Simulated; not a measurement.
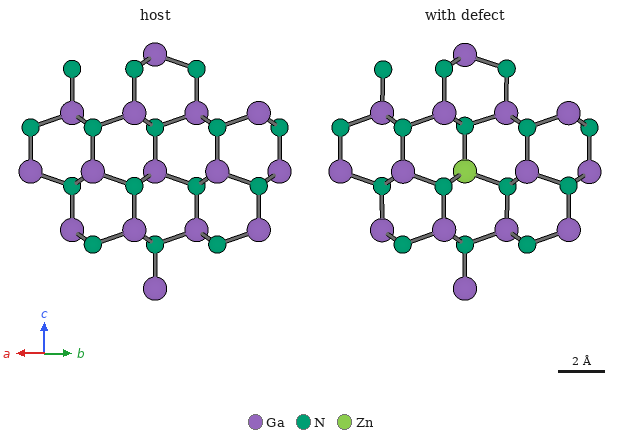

Left: perfect GaN. Right: the same region with one point defect, after relaxing the atoms in a supercell of 36 sites. The picture is a ball-and-stick view of the atoms within 6.0 Å of one point, in a slice 4.2 Å thick across the line of sight, seen along [110].

These are results of an electronic-structure code, DFT PBEsol, scalar-relativistic, plane waves, PAW, not measurements. Set-up: plane-wave cutoff 420 eV; k-point mesh 2 × 2 × 2; occupations gaussian; smearing width 0.01 eV; mesh shifted by (0.5, 0.5, 0.5); no spin polarisation. The cell is small and the k-mesh coarse, so the numbers are rough. A uniform background neutralises the charged cell. The axes drawn are those of the host's conventional cell.

Which defect is it?

Answer. A gallium atom is replaced by zinc.

The charge state of the cell is −1.

How does the lattice respond?

Answer. In the host the Ga atom has 4 N at 1.95 Å; the Zn atom ends with 4 N at 2.01 Å. Of the host's atoms, a nitrogen atom moves furthest from its site, by 0.08 Å.

Wall-clock times with 36 atoms in the input, where recorded: PBEsol single point, 13 s; PBEsol relaxation, 3 min. They ran on 4 threads of AMD EPYC (Zen 3). The times give a sense of scale, and aren't a controlled comparison. The machines were shared, so the times are rough. The program was a development build.
